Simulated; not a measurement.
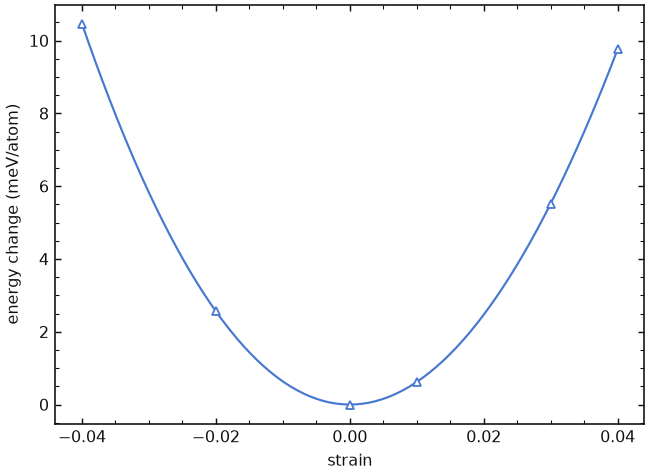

The picture above shows the energy change against strain for Ta₂N, space group P-3m1 (No. 164).

Starting cell:
```yaml
crystal:
  lattice:
    - [3.10114, 0.00000, 0.00000]
    - [-1.55057, 2.68567, 0.00000]
    - [0.00000, 0.00000, 4.88189]
  atoms:
    - { symbol: Ta, position: [0.66667, 0.33333, 0.74491] }
    - { symbol: Ta, position: [0.33333, 0.66667, 0.25509] }
    - { symbol: N, position: [0.00000, 0.00000, 0.00000] }
```

Calculation: homogeneous strain of a crystal along one Voigt pattern with engineering shear, fractional coordinates fixed, by plane-wave density functional theory with PAW datasets, free energies less that of the undisturbed cell, pressure positive in compression; scalar-relativistic. Level: PBE, no spin polarisation.

- wave cutoff: 420 eV
- k mesh: 18×18×10
- occupations: Gaussian
- smearing width: 0.15 eV
- k shift: (0, 0, 0) (mesh steps)
- start: relaxed
- strain pattern: (0, 0, 0, 1, 0, 0) (xx yy zz yz xz xy with engineering shear)

From this curve and the settings, what does the calculation give for the tensile stress summed over the strain pattern and pressure at the same points?

The tensile stress summed over the strain pattern rises from −6.3 GPa at strain −0.04 to 5.7 GPa at 0.04, and changes sign near 0.00. The pressure goes from 0.495 GPa at strain −0.04 to 0.478 GPa at 0.04, not monotonically, with a low of 0.008 GPa at 0.00.

```json
{"strain": "-0.04", "tensile stress summed over the strain pattern (GPa)": "-6.3", "pressure (GPa)": "0.495"}
{"strain": "-0.02", "tensile stress summed over the strain pattern (GPa)": "-3.1", "pressure (GPa)": "0.128"}
{"strain": "0.00", "tensile stress summed over the strain pattern (GPa)": "0.0", "pressure (GPa)": "0.008"}
{"strain": "0.01", "tensile stress summed over the strain pattern (GPa)": "1.5", "pressure (GPa)": "0.038"}
{"strain": "0.03", "tensile stress summed over the strain pattern (GPa)": "4.3", "pressure (GPa)": "0.273"}
{"strain": "0.04", "tensile stress summed over the strain pattern (GPa)": "5.7", "pressure (GPa)": "0.478"}
```

Caveats: no spin polarisation, a magnetic state may lie lower.

Timing: 6 of the runs behind this (PBE single point; inputs of 3 atoms) needed 15 to 46 s of wall time each (median 43 s), on one thread of Intel Xeon Platinum 8259CL (Skylake/Cascade Lake). Launch command: `dft run input.yaml --threads 1 --pin off --max-ram 2560MiB --backend cpu --events-out ev --progress --plain --runs-dir out`. The hosts were shared, and the program was a development build.
